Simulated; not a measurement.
```
Sn Au
1.0
     4.31400    0.00000    0.00000
    -2.15700    3.73603    0.00000
     0.00000    0.00000    5.51200
Sn Au
2 2
Direct
  0.33333 0.66667 0.25000
  0.66667 0.33333 0.75000
  0.00000 0.00000 0.00000
  0.00000 0.00000 0.50000
```

Space group P6₃/mmc.

Method: DFT LDA, scalar-relativistic, plane waves, PAW.

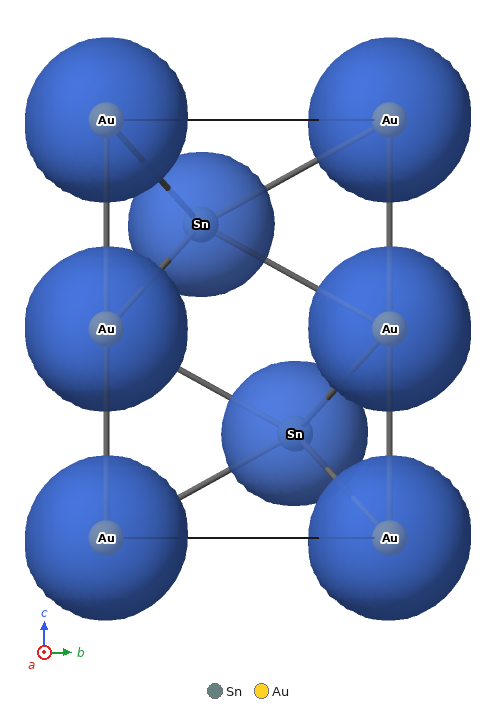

SnAu. Isosurface of the valence electron density at 0.6 e/Å³ (blue), seen along the a axis. Sticks mark near contacts.

The density is the valence pseudo-density of a PAW calculation; it isn't the true density close to the nuclei.

What does this surface tell about the bonding?

Answer. At this value the density breaks into separate islands; it holds about 80 % of the electrons treated as valence (semicore included). It bridges none of the near contacts. It is pinched off along the sampled Au–Au (2.76 Å) and Sn–Au (2.85 Å) contacts. On the grid the lowest density along these lines, outside the cores, is 0.36 e/Å³ (Au–Au, 2.76 Å) and 0.31 e/Å³ (Sn–Au, 2.85 Å).

Run time: the LDA single point behind this (4 atoms in its input) needed 12 s of wall time on one thread of virtual AMD Turin (Zen 5), with a peak memory of 0.54 GiB. The host was shared with other jobs. The program was a development build.
